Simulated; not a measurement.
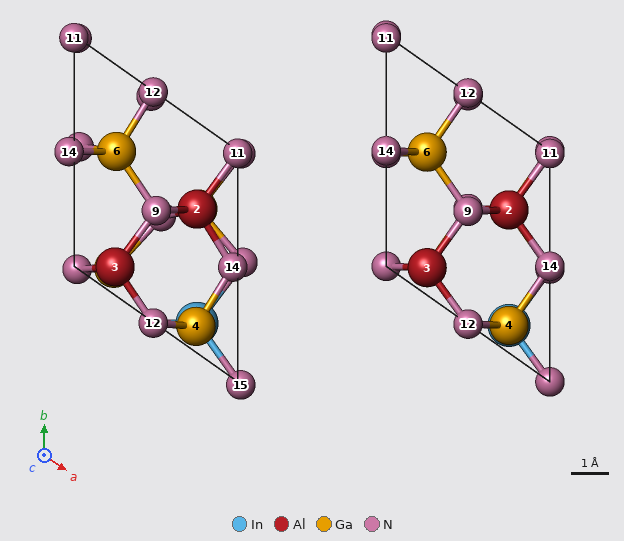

Two geometries of a defect cell of composition Al2InGa4N8, drawn at one scale. One is the start of a relaxation, the other its converged end. The picture is a ball-and-stick view of the cell of the calculation (origin shifted), seen along the c axis.

Level of theory: DFT PBE, scalar-relativistic, plane waves, PAW. Set-up: plane-wave cutoff 420 eV; k-point mesh 3 × 3 × 3; occupations gaussian; smearing width 0.02 eV; collinear spin; atoms relaxed in a fixed cell; force threshold 0.02 eV/Å; at most 60 steps.

Q: Which of the two is the end point?

A: The left one is the relaxed one. Case: In on a Al site beside a Al vacancy, charge +0, atoms relaxed. Over 6 geometry steps the energy falls by 1.916 eV per cell of the calculation. Largest force component: 4.4 eV/Å at the start, 0.0017 eV/Å at the end. The largest moves, 0.26 Å, are those of N atoms. By element the largest moves are N 0.26 Å, In 0.08 Å, Ga 0.04 Å, Al 0.03 Å. The cell stays as it was. Some distances before and after: In–N 1.908 → 2.091 Å, In–N 1.908 → 2.068 Å, Ga–N 1.968 → 1.914 Å, Al–N 1.908 → 1.860 Å. Bond angles that change, for instance: N–Al–N 112.3° → 95.2°, Ga–N–Ga 107.2° → 116.0°, N–Ga–N 110.6° → 102.0°.

Limits of the set-up: the periodic images lie only 6.3 Å apart, so the values are limited by the cell's size.

Cost: a run of the PBE relaxation behind this (15 atoms in its input) took 22 s of wall time on 4 threads of AMD EPYC 9R45 (Zen 5), with a peak memory of 0.78 GiB. The command was `dft run input.yaml --threads 4 --pin off --max-ram 10240MiB --backend cpu --events-out ev --progress --plain --runs-dir out`. The host was shared with other jobs. The program was a development build.
